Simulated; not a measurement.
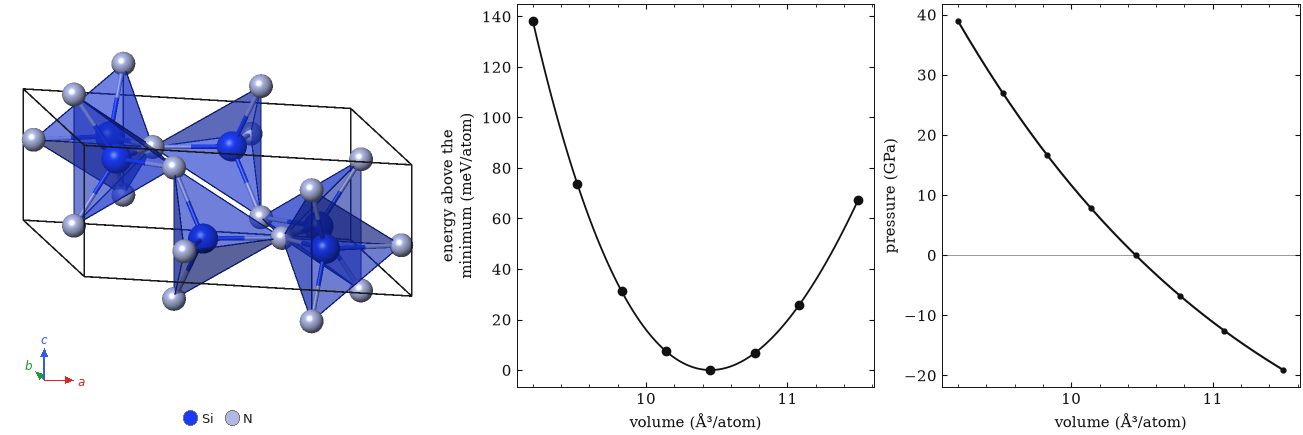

The picture above shows the energy above the minimum and pressure against volume for Si₃N₄, space group P6_3/m (No. 176). The conventional cell is drawn beside the plot.

Structure:
```
CELL_PARAMETERS angstrom
7.61924 0.00000 0.00000
-3.80962 6.59845 0.00000
0.00000 0.00000 2.91130
ATOMIC_POSITIONS crystal
Si 0.76783 0.17408 0.32563
Si 0.59376 0.76783 0.82563
Si 0.82592 0.59376 0.32563
Si 0.23217 0.82592 0.82563
Si 0.40624 0.23217 0.32563
Si 0.17408 0.40624 0.82563
N 0.02988 0.32994 0.32563
N 0.69994 0.02988 0.82563
N 0.67006 0.69994 0.32563
N 0.97012 0.67006 0.82563
N 0.30006 0.97012 0.32563
N 0.32994 0.30006 0.82563
N 0.33333 0.66667 0.82563
N 0.66667 0.33333 0.32563
```

Calculation: third-order Birch-Murnaghan fit to density functional energies at scaled volumes of the given relaxed cell, shape and atoms relaxed at each volume (as far as symmetry leaves them free); energies count from the fitted minimum; plane waves with PAW datasets, Γ-centred k mesh. Level: PBE with D3(BJ), no spin polarisation.

```json
{"setting": "wave cutoff", "value": "420 eV"}
{"setting": "k mesh", "value": "6×6×8"}
{"setting": "occupations", "value": "Gaussian"}
{"setting": "smearing width", "value": "0.02 eV"}
```

### What equilibrium volume and bulk modulus follow from the curve?

A third-order Birch–Murnaghan fit gives V0 = 10.46 Å³/atom, B0 = 240 GPa and B′ = 3.7.

### What does the pressure do across the range?

It falls from 38.89 GPa at volume 9.200 Å³/atom to −19.11 GPa at 11.500 Å³/atom, and changes sign near 10.46 Å³/atom.

Caveats: structure snapped to symmetry.

The computed values:

```csv
volume (Å³/atom),energy above the minimum (meV/atom),pressure (GPa)
9.200,138.0,38.89
9.514,73.8,27.03
9.827,31.2,16.72
10.141,7.4,7.77
10.455,0.0,0.00
10.768,6.7,-6.73
11.082,25.7,-12.56
11.500,67.3,-19.11
```

Wall-clock times with 14 atoms in the input, where recorded: PBE+D3(BJ) cell relaxation, 40 s; PBE+D3(BJ) fixed-volume relaxation (7 runs), 44 to 60 s each. They ran on 4 threads of Intel Xeon at 2.5 GHz (Skylake/Cascade Lake). Launch command: `dft run input.yaml --threads 4 --pin off --max-ram 10240MiB --backend cpu --events-out ev --progress --plain --runs-dir out`. This isn't a like-for-like benchmark. The hosts were shared, so the times are rough. The program was a development build.
